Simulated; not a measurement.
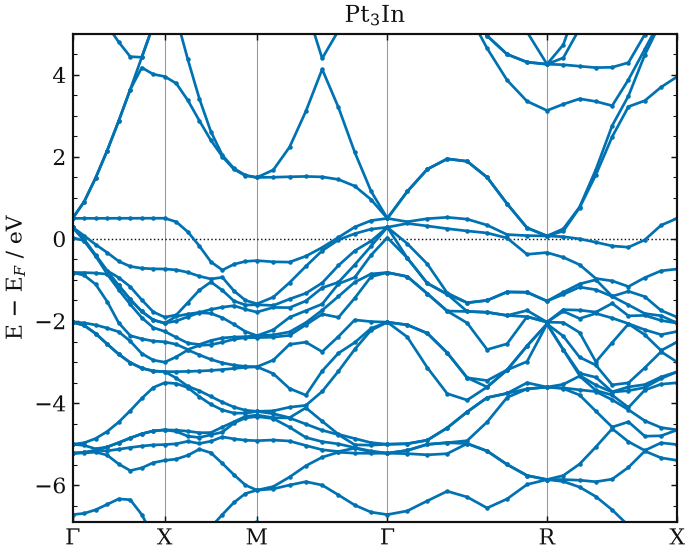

Band structure of Pt3In, space group Pm-3m, 4 atoms in the cell (cubic a = 3.988 Å). Level of theory: LDA, all-electron LAPW, no spin polarisation, no spin-orbit coupling, 7×7×7 k mesh, Fermi-Dirac smearing of 0.05 eV. Energies are counted from the Fermi level.

A metal: bands cross the Fermi level along this path. Bands cross the Fermi level on every line of the path.

Spin-orbit coupling is left out, which matters for Pt and In. The cell is at −4 GPa in this functional. Bands are joined in order of energy, so crossings between the computed points show as kinks or gaps.

Run time: the LDA band structure behind this (4 atoms in its input) took 24 s of wall time on 2 threads of AMD EPYC 7R13 (Zen 3), with a peak memory of 0.56 GiB. The host was shared, and the program was a development build.
